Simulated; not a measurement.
A periodic structure is given below.

```
Li Nb O
1.0
     5.12407    0.00000    0.00000
    -2.56203    4.43757    0.00000
     0.00000    0.00000   13.55529
Li Nb O
6 6 18
Direct
  0.66667 0.33333 0.04686
  0.00000 0.00000 0.21352
  0.33333 0.66667 0.38019
  0.66667 0.33333 0.54686
  0.00000 0.00000 0.71352
  0.33333 0.66667 0.88019
  0.66667 0.33333 0.32898
  0.33333 0.66667 0.16231
  0.33333 0.66667 0.66231
  0.00000 0.00000 0.49564
  0.00000 0.00000 0.99564
  0.66667 0.33333 0.82898
  0.01164 0.37950 0.26370
  0.36786 0.98836 0.26370
  0.62050 0.63214 0.26370
  0.67830 0.96547 0.09704
  0.28717 0.32170 0.09704
  0.03453 0.71283 0.09704
  0.67830 0.71283 0.59704
  0.03453 0.32170 0.59704
  0.28717 0.96547 0.59704
  0.34497 0.29880 0.43037
  0.95383 0.65503 0.43037
  0.70120 0.04617 0.43037
  0.34497 0.04617 0.93037
  0.70120 0.65503 0.93037
  0.95383 0.29880 0.93037
  0.01164 0.63214 0.76370
  0.62050 0.98836 0.76370
  0.36786 0.37950 0.76370
```

Question: What does this file describe?

Answer: Formula: LiNbO₃. It is rhombohedral (trigonal R), space group R3c (No. 161). The cell has 30 atoms, namely 6 Li, 6 Nb, 18 O. Li is surrounded by six O at 2.03 to 2.22 Å. Nb is surrounded by six O in a distorted octahedral arrangement at 1.88 to 2.08 Å. The O atoms are each bonded to two Li and two Nb (2.03 to 2.22 Å to Li, 1.88 to 2.08 Å to Nb). The bonds build a three-dimensional framework.

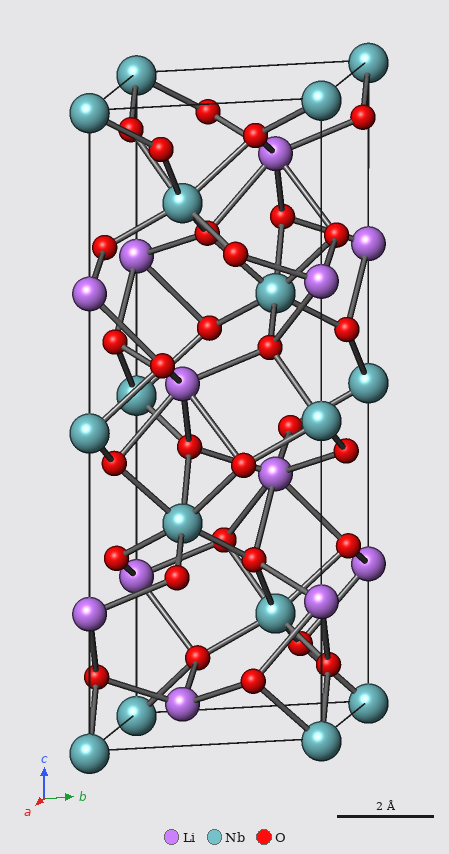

A ball-and-stick rendering, viewed slightly off an axis. Thin lines show the conventional unit cell, with boundary atoms drawn in all their periodic places. Colours: lithium purple, niobium teal, oxygen red.

The structure was taken from a measured structure from the Crystallography Open Database. The atoms were relaxed in a fixed cell with DFT LDA, scalar-relativistic, plane waves, PAW.

The LDA relaxation behind this (10 atoms in its input) took 58 s (wall time) on 2 threads of virtual AMD Turin (Zen 5), with a peak memory of 0.46 GiB. Command: `dft run input.yaml --threads 2 --pin off --max-ram 5120MiB --backend cpu --events-out ev --progress --plain --runs-dir out`. The host was shared with other jobs. The program was a development build.
